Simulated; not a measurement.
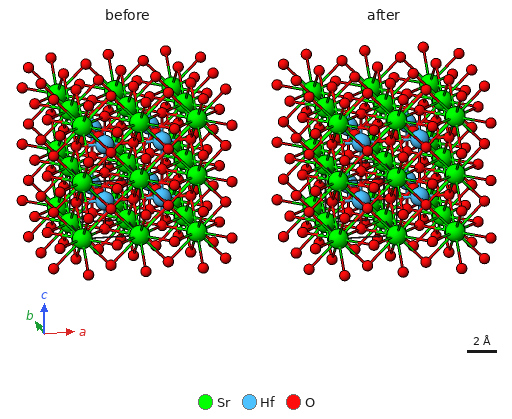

The structure of solid SrHfO₃ (set up in Pm-3m) (coarse preliminary run) before (left) and after (right) a relaxation, at one scale.

Style: ball-and-stick. Shown: the cell of the calculation, repeated 2 × 2 × 2 with one cell outlined, slightly off an axis.

All numbers below come from DFT PBE, scalar-relativistic, plane waves, PAW. (plane-wave cutoff 420 eV; k-point mesh 4 × 4 × 4; occupations gaussian; smearing width 0.1 eV; no spin polarisation; cell and atoms relaxed; force threshold 0.04 eV/Å; at most 70 steps)

> What changed between the two?

Over 2 accepted moves (3 points after the start) the energy falls by 26.3 meV per atom. All forces vanish by symmetry, so only the cell relaxes. The pressure goes from 10.77 to 0.18 GPa. At 1 point the geometry stayed and the basis and grid were re-selected for the new cell (energy shift of 3.7 meV per atom at most each time). The atoms keep their places relative to the cell (all moves are under 0.005 Å). The drawn cell changes as follows: a = b = c 4.069 → 4.149 Å (+2.0 %); the volume changes by +6.0 %. Near-neighbour distances that change, for instance: Hf–Sr 3.524 → 3.593 Å, O–Sr 2.877 → 2.934 Å, Hf–O 2.034 → 2.074 Å. The space group stays Pm-3m (No. 221). The run took 8 s on 1 thread of Intel(R) Xeon(R) Platinum 8259CL CPU @ 2.50GHz (Skylake/Cascade Lake), with other jobs on the host, peak memory 0.41 GiB.
